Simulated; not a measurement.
## Two runs on Co

System: Co (P-3m1, 2 atoms in the cell).
Method of the first run: Kohn-Sham DFT of a periodic cell, PBEsol0, built-in PAW, spin-polarised.

The structure derives from a Materials Project entry. Text and figures count atoms from 1; the logs count them from 0 in places.

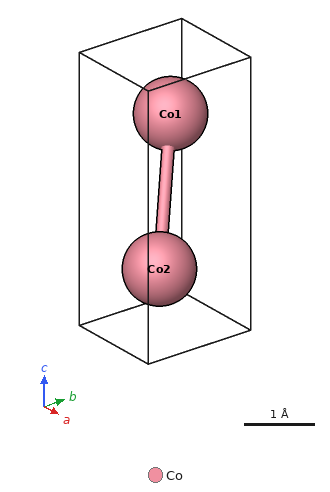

Figure 1. The input geometry (ball-and-stick view of the cell of the calculation, seen slightly off an axis; atoms are numbered from 1 in the order of the input). An atom can appear more than once, as a periodic image. Near neighbours in the periodic cell (some may lie outside the picture): Co has 12 Co at 2.42 to 2.55 Å.

Input, the first run:
```yaml
crystal:
  lattice:
    - [2.4873648738, 0.0, 0.0]
    - [-1.2436824369, 2.1541211692, 0.0]
    - [0.0, 0.0, 4.0632895034]
  atoms:
    - { symbol: Co, position: [0.3333333333, 0.6666666667, 0.740139], spin: 2.0 }
    - { symbol: Co, position: [0.6666666667, 0.3333333333, 0.259861], spin: 2.0 }
hamiltonian:
  xc: { exchange: pbesol, correlation: pbesol, exx: { coeff: 0.25 } }
  pseudopotentials: { kind: paw }
magnetization:
  spin_polarized: true
kpoints:
  mp_grid: { grid: [6, 6, 4] }
scf:
  occupations: { method: fermi_dirac, width: 0.05 }
output:
  forces: true
  stress: true
  eigenvalues: true
```

Hardware: 1 × NVIDIA H100 80GB HBM3, 2 threads of AMD EPYC (Zen 3), 1656 GiB of memory available, shared host.

Output, shortened to warnings, some set-up lines, iterations and results (the first run):
```
Warning: output.stress: scf.convergence.dr2_threshold = 1e-7 eV (the SCF's general default) is looser than the 2e-10 eV advised for a printed stress (1e-10 eV for each atom of the cell: 2). What an SCF threshold leaves in a stress goes as its square root, and in the free energy as the threshold itself, and one threshold admits the most on a small cell: of the crystals measured, under no hybrid …
Warning: output.stress: scf.exx.energy_threshold = 1e-6 eV is looser than the 2e-8 eV advised for a stress under a hybrid functional (1e-8 eV for each atom of the cell: 2). Every SCF of the exchange loop can meet its threshold on dr2 while the loop round them stops early: no threshold on dr2 bounds what that leaves in the stress. Set scf.exx.energy_threshold to 2e-8 eV or tighter. The threshold …
Basis set: ecut = 420 eV, 391 PW (Γ), exchange–correlation on 36×36×60 points (8 copies of the dense FFT grid, shifted against one another)
Symmetry: 12 space group operations
k-points: 24 of 144
Initial density: superposition of atomic densities (chi_scale 0.1, normalization cell)
[...]
SCF iter   1: F=—  HF=-10185.911466 eV  |F-HF|=—  |Δ(HF+E_count)|=         —  Δρ=4.55e-2 (↑3.58e-2 ↓4.55e-2)  dr2=5.61e-1  dr2_m=1.04e-1  M=3.341 μB ∫|m|=3.417 μB  β_m=0.30  …
SCF iter   2: F=—  HF=-10185.901774 eV  |F-HF|=—  |Δ(HF+E_count)|=   9.69e-3  Δρ=2.46e-2 (↑1.70e-2 ↓2.46e-2)  dr2=1.16e-1  dr2_m=5.58e-2  M=3.321 μB ∫|m|=3.437 μB  β_m=0.30  …
SCF iter   3: F=—  HF=-10185.911133 eV  |F-HF|=—  |Δ(HF+E_count)|=   9.36e-3  Δρ=1.34e-2 (↑1.22e-2 ↓1.34e-2)  dr2=4.92e-3  dr2_m=3.11e-2  M=3.310 μB ∫|m|=3.458 μB  β_m=0.30  …
SCF iter   4: F=—  HF=-10185.934379 eV  |F-HF|=—  |Δ(HF+E_count)|=   2.32e-2  Δρ=9.63e-3 (↑9.63e-3 ↓9.33e-3)  dr2=9.68e-4  dr2_m=1.74e-2  M=3.303 μB ∫|m|=3.475 μB  β_m=1.00  …
SCF iter   5: F=—  HF=-10185.960635 eV  |F-HF|=—  |Δ(HF+E_count)|=   2.63e-2  Δρ=4.28e-3 (↑4.28e-3 ↓1.58e-3)  dr2=9.72e-4  dr2_m=1.69e-3  M=3.281 μB ∫|m|=3.519 μB  β_m=1.00  …
[... 133 lines ...]
SCF iter   9: F=-10201.074783 eV  HF=-10201.074783 eV  |F-HF|=1.04e-10  |Δ(HF+E_count)|=  1.93e-10  Δρ=5.96e-7 (↑4.00e-7 ↓5.96e-7)  dr2=1.39e-10  dr2_m=3.96e-12  M=3.528 μB …
SCF 15 converged in 9 iterations: F = -10201.074783 eV  dr2 = 1.39e-10
SCF iter   1: F=—  HF=-10201.074783 eV  |F-HF|=—  |Δ(HF+E_count)|=         —  Δρ=1.03e-6 (↑3.66e-7 ↓1.03e-6)  dr2=2.59e-10  dr2_m=2.89e-11  M=3.528 μB ∫|m|=4.497 μB  β_m=0.30 …
SCF iter   2: F=-10201.074783 eV  HF=-10201.074783 eV  |F-HF|=1.09e-11  |Δ(HF+E_count)|=  8.19e-11  Δρ=6.25e-7 (↑2.80e-7 ↓6.25e-7)  dr2=3.80e-11  dr2_m=3.47e-11  M=3.528 μB …
SCF 16 converged in 2 iterations: F = -10201.074783 eV  dr2 = 3.80e-11
  Residual-converged pass: ⟨swp⟩=3.0  Hψ=2378  notcnv=0  max |occ|·‖R‖ = 2.7e-7 eV (tolerance 2.7e-7 eV)  dr2=3.71e-11  dr2_m=3.62e-11  dr2_onsite=4.28e-11  max |Δocc| = 6.1e-16
hybrid outer 15: dexx = +2.104e-10 eV, tail = 5.96e-10 eV, Δε = 2.85e-5 eV (about 4.29e-5 eV left of the loop's levels), ΔF = 3.37e-5 eV/Å (tail 3.35e-4)
this state was not tested for a lower state beside it, because the functional holds exact exchange (a hybrid, or Hartree-Fock), whose exchange loop this test does not read (fock_operator); the stability check (scf.self_checks: high) cannot read this state: a pseudopotential is PAW: the check reads …
hybrid SCF converged: 15 outer / 111 inner (+16 warm-up), last move |dexx| = 2.10e-10 eV, tail = 5.96e-10 eV
Magnetization: 3.5279 μB (18.7639 up, 15.2361 down)
Absolute magnetization: 4.5042 μB (∫|ρ↑−ρ↓|, with the PAW one-centre terms)
Spin contamination: 0.2895 ħ² per cell (⟨S²⟩ above its minimum at these occupations)
Per-site moments (μB) at R_I (Å): [(1.9741374916642027, 0.9994691688402235), (1.9741374916642034, 0.9994691688402235)]
Free energy (F): -10201.074783 eV
Frozen-core exchange: fock
Harris-Foulkes:  -10201.074783 eV  (|F-HF|=1.09e-11)
Internal energy: -10201.074715 eV  (E = F + TS)
E sigma→0 (E₀):  -10201.074749 eV
Entropy (-TS):   -0.000069 eV (-0.034 meV/atom)
Fermi energy:    18.754333 eV
--- Per-component energies (eV) ---
  E_band       = -612.393557
  E_kinetic    = 908.709107
  E_local      = -5699.629978  (includes V_loc(G=0)·N_el)
  E_nonlocal   = 921.386452
  E_hartree    = 2388.846154
  E_xc         = -242.810612
  E_vxc        = -314.223844  (∫ρ·V_xc dr)
  E_exx        = -182.946175  (= α·E_x^exact, valence–valence)
  E_paw        = -2878.317177  (= ΣΔE_a)
  E_vpaw       = -840.435129  (= ΣTr[D̂ρ^β])
  E_aug_tail   = 0.000125  (compensation charges beyond the density's cutoff)
  E_ewald      = -5416.160346
  E_core_change = -0.152263  (= ΣΔE_core)
  E_smearing   = -0.000069  (= −TS)
  E_closure    = -0.000000  (closes the sum)
  Σ components = -10201.074783   (vs F -10201.074783, Δ=0.00e0)
--- Forces (eV/Å), atoms counted from 1 ---
  atom   1  Co     0.00000000    -0.00000000     0.13064085
  atom   2  Co    -0.00000000     0.00000000    -0.13064085
  max |Σ_I F_I| component: 2.31e-18 eV/Å
--- Stress (GPa, compression-positive) ---
       -9.859631       0.000000       0.000000
        0.000000      -9.859631      -0.000000
        0.000000      -0.000000       5.098008
  P = ⅓ Tr σ = -4.8738 GPa (-48.738 kbar)
```

The second run used a changed input.

The two runs side by side:

| quantity | the first run | the second run |
| --- | --- | --- |
| outcome | converged | converged |
| free energy per atom (eV) | −5100.5374 | −5124.2624 |
| gap on the mesh (eV) | 0.00 | 0.00 |
| net moment of the cell (μB) | 3.53 | 3.53 |
| absolute moment of the cell (μB) | 4.50 | 4.41 |
| pressure (GPa) | −4.87 | 5.42 |
| largest force (eV/Å) | 0.131 | 0.347 |
| SCF iterations | 127 | 171 |
| irreducible k-points | 24 | 24 |
| plane waves at Γ | 391 | 391 |
| wall time (shared host) | 64 s | 1.9 min |

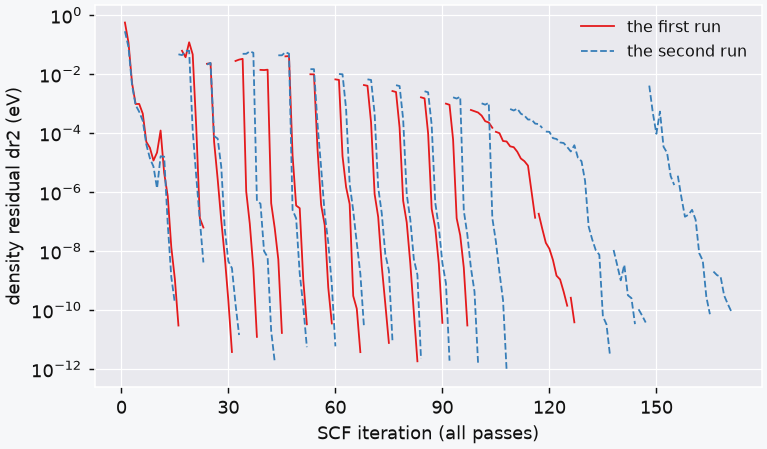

Figure 2. Convergence of the two runs: density residual dr2 against the SCF iteration. A break in a curve parts two SCF passes. The first run takes 127 iterations in all, and the second run takes 171.

Which change of the input explains these differences?

The change (lines with − go, lines with + come):
```diff
-  xc: { exchange: pbesol, correlation: pbesol, exx: { coeff: 0.25 } }
+  xc: pbe0
```

The total energies belong to different methods, so their difference says nothing on which is more stable or more accurate. The pressure goes from −4.87 to 5.42 GPa. The largest force goes from 0.131 to 0.347 eV/Å. The SCF takes 171 iterations against 127. On the same kind of shared host the second run took about 1.8 times as long.

Output, shortened to warnings, some set-up lines, iterations and results (the second run):
```
Warning: output.stress: scf.convergence.dr2_threshold = 1e-7 eV (the SCF's general default) is looser than the 2e-10 eV advised for a printed stress (1e-10 eV for each atom of the cell: 2). What an SCF threshold leaves in a stress goes as its square root, and in the free energy as the threshold itself, and one threshold admits the most on a small cell: of the crystals measured, under no hybrid …
Warning: output.stress: scf.exx.energy_threshold = 1e-6 eV is looser than the 2e-8 eV advised for a stress under a hybrid functional (1e-8 eV for each atom of the cell: 2). Every SCF of the exchange loop can meet its threshold on dr2 while the loop round them stops early: no threshold on dr2 bounds what that leaves in the stress. Set scf.exx.energy_threshold to 2e-8 eV or tighter. The threshold …
Basis set: ecut = 420 eV, 391 PW (Γ), exchange–correlation on 36×36×60 points (8 copies of the dense FFT grid, shifted against one another)
Symmetry: 12 space group operations
k-points: 24 of 144
Initial density: superposition of atomic densities (chi_scale 0.1, normalization cell)
[...]
SCF iter   1: F=—  HF=-10252.187899 eV  |F-HF|=—  |Δ(HF+E_count)|=         —  Δρ=3.73e-2 (↑2.73e-2 ↓3.73e-2)  dr2=2.84e-1  dr2_m=1.06e-1  M=3.338 μB ∫|m|=3.416 μB  β_m=0.30  …
SCF iter   2: F=—  HF=-10252.234455 eV  |F-HF|=—  |Δ(HF+E_count)|=   4.66e-2  Δρ=2.29e-2 (↑1.58e-2 ↓2.29e-2)  dr2=8.17e-2  dr2_m=5.68e-2  M=3.320 μB ∫|m|=3.441 μB  β_m=0.30  …
SCF iter   3: F=—  HF=-10252.254036 eV  |F-HF|=—  |Δ(HF+E_count)|=   1.96e-2  Δρ=1.37e-2 (↑1.22e-2 ↓1.37e-2)  dr2=4.14e-3  dr2_m=3.22e-2  M=3.312 μB ∫|m|=3.468 μB  β_m=0.30  …
SCF iter   4: F=—  HF=-10252.281420 eV  |F-HF|=—  |Δ(HF+E_count)|=   2.74e-2  Δρ=9.98e-3 (↑9.98e-3 ↓9.54e-3)  dr2=8.90e-4  dr2_m=1.85e-2  M=3.304 μB ∫|m|=3.489 μB  β_m=1.00  …
SCF iter   5: F=—  HF=-10252.310466 eV  |F-HF|=—  |Δ(HF+E_count)|=   2.90e-2  Δρ=4.39e-3 (↑4.39e-3 ↓2.48e-3)  dr2=5.25e-4  dr2_m=2.33e-3  M=3.284 μB ∫|m|=3.544 μB  β_m=1.00  …
[... 180 lines ...]
SCF iter   3: F=—  HF=-10248.524830 eV  |F-HF|=—  |Δ(HF+E_count)|=   1.50e-9  Δρ=4.59e-6 (↑2.52e-6 ↓4.59e-6)  dr2=1.34e-9  dr2_m=2.30e-9  M=3.528 μB ∫|m|=4.406 μB  β_m=0.65  …
SCF iter   4: F=—  HF=-10248.524830 eV  |F-HF|=—  |Δ(HF+E_count)|=   1.02e-8  Δρ=2.31e-6 (↑5.96e-7 ↓2.31e-6)  dr2=3.07e-10  dr2_m=3.88e-10  M=3.528 μB ∫|m|=4.406 μB  β_m=0.69 …
SCF iter   5: F=—  HF=-10248.524830 eV  |F-HF|=—  |Δ(HF+E_count)|=  5.58e-10  Δρ=8.36e-7 (↑8.36e-7 ↓5.67e-7)  dr2=1.60e-10  dr2_m=4.55e-11  M=3.528 μB ∫|m|=4.406 μB  β_m=0.75 …
SCF iter   6: F=-10248.524830 eV  HF=-10248.524830 eV  |F-HF|=8.55e-11  |Δ(HF+E_count)|=  7.64e-11  Δρ=6.68e-7 (↑1.97e-7 ↓6.68e-7)  dr2=8.83e-11  dr2_m=1.42e-11  M=3.528 μB …
SCF 19 converged in 6 iterations: F = -10248.524830 eV  dr2 = 8.83e-11
  Residual-converged pass: ⟨swp⟩=3.0  Hψ=2315  notcnv=0  max |occ|·‖R‖ = 2.6e-7 eV (tolerance 2.7e-7 eV)  dr2=9.24e-11  dr2_m=1.35e-11  dr2_onsite=5.34e-11  max |Δocc| = 1.3e-14
hybrid outer 3: dexx = +8.813e-8 eV, tail = 9.18e-10 eV, Δε = 3.34e-4 eV (about 5.73e-5 eV left of the loop's levels), ΔF = 1.05e-4 eV/Å (tail 9.13e-5)
this state was not tested for a lower state beside it, because the functional holds exact exchange (a hybrid, or Hartree-Fock), whose exchange loop this test does not read (fock_operator); the stability check (scf.self_checks: high) cannot read this state: a pseudopotential is PAW: the check reads …
hybrid SCF converged: 3 outer / 24 inner (+0 warm-up), last move |dexx| = 8.81e-8 eV, tail = 9.18e-10 eV
Magnetization: 3.5278 μB (18.7639 up, 15.2361 down)
Absolute magnetization: 4.4118 μB (∫|ρ↑−ρ↓|, with the PAW one-centre terms)
Spin contamination: 0.2592 ħ² per cell (⟨S²⟩ above its minimum at these occupations)
Per-site moments (μB) at R_I (Å): [(1.9560394005250168, 0.9994691688402235), (1.9560394005250163, 0.9994691688402235)]
Free energy (F): -10248.524830 eV
Frozen-core exchange: fock
Harris-Foulkes:  -10248.524830 eV  (|F-HF|=8.55e-11)
Internal energy: -10248.524765 eV  (E = F + TS)
E sigma→0 (E₀):  -10248.524797 eV
Entropy (-TS):   -0.000065 eV (-0.032 meV/atom)
Fermi energy:    18.864455 eV
--- Per-component energies (eV) ---
  E_band       = -607.556631
  E_kinetic    = 908.962322
  E_local      = -5702.567464  (includes V_loc(G=0)·N_el)
  E_nonlocal   = 919.486727
  E_hartree    = 2396.215027
  E_xc         = -244.287347
  E_vxc        = -314.934973  (∫ρ·V_xc dr)
  E_exx        = -183.366055  (= α·E_x^exact, valence–valence)
  E_paw        = -2926.375063  (= ΣΔE_a)
  E_vpaw       = -844.200601  (= ΣTr[D̂ρ^β])
  E_aug_tail   = 0.000167  (compensation charges beyond the density's cutoff)
  E_ewald      = -5416.160346
  E_core_change = -0.432733  (= ΣΔE_core)
  E_smearing   = -0.000065  (= −TS)
  E_closure    = 0.000001  (closes the sum)
  Σ components = -10248.524830   (vs F -10248.524830, Δ=0.00e0)
--- Forces (eV/Å), atoms counted from 1 ---
  atom   1  Co     0.00000000     0.00000000     0.34709233
  atom   2  Co    -0.00000000    -0.00000000    -0.34709233
  max |Σ_I F_I| component: 2.31e-18 eV/Å
--- Stress (GPa, compression-positive) ---
        0.553614       0.000000       0.000000
        0.000000       0.553614      -0.000000
        0.000000      -0.000000      15.162471
  P = ⅓ Tr σ = 5.4232 GPa (54.232 kbar)
```

For both runs: Warnings: the state was not tested for a lower one; the exchange loop's threshold is looser than advised for the stress; the SCF threshold is looser than advised for the printed stress. Points of doubt noted for this run: state may lie high. The k-point mesh is coarse for a cell of this size, so the results may not be converged.
